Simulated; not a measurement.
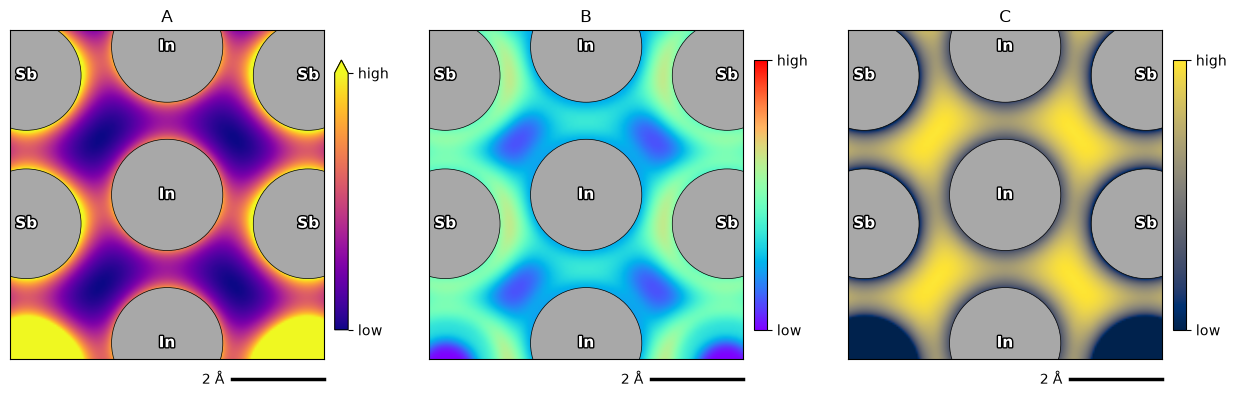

InSb: 3 fields on the (100) plane of the conventional cell, with unlabelled colour scales. Grey discs cover the atomic cores.

Space group Pmmn; a structure from a database of computed crystals, not necessarily the ambient phase; changed on purpose from its base cell (volume × 1.06, shape and atoms relaxed); computed pressure about −3 GPa in this cell.

These are results of DFT r2SCAN, scalar-relativistic, plane waves, PAW, not measurements.

### The panels show electron localisation function, electrostatic potential energy of an electron and valence pseudo-density in some order. Assign them.

Panel A: valence pseudo-density. Panel B: electron localisation function. Panel C: electrostatic potential energy of an electron (low next to the atoms, rising into the space between them). From the grid: In–Sb (3.11 Å): the density is about 0.23 e/Å³ at the midpoint; the ELF peaks at about 0.60 between the atoms. In–In (3.20 Å): the density is about 0.16 e/Å³ at the midpoint; the ELF is about 0.35 at the midpoint (no localised pair shows between them).

Cost: the r2SCAN fixed-volume relaxation behind this (4 atoms in its input) needed 1.7 min on one thread of AMD EPYC 9R45 (Zen 5), with a peak memory of 1.1 GiB. Launch command: `dft run input.yaml --threads 1 --pin off --max-ram 2560MiB --backend cpu --events-out ev --progress --plain --runs-dir out`. The host was shared, and the program was a development build.
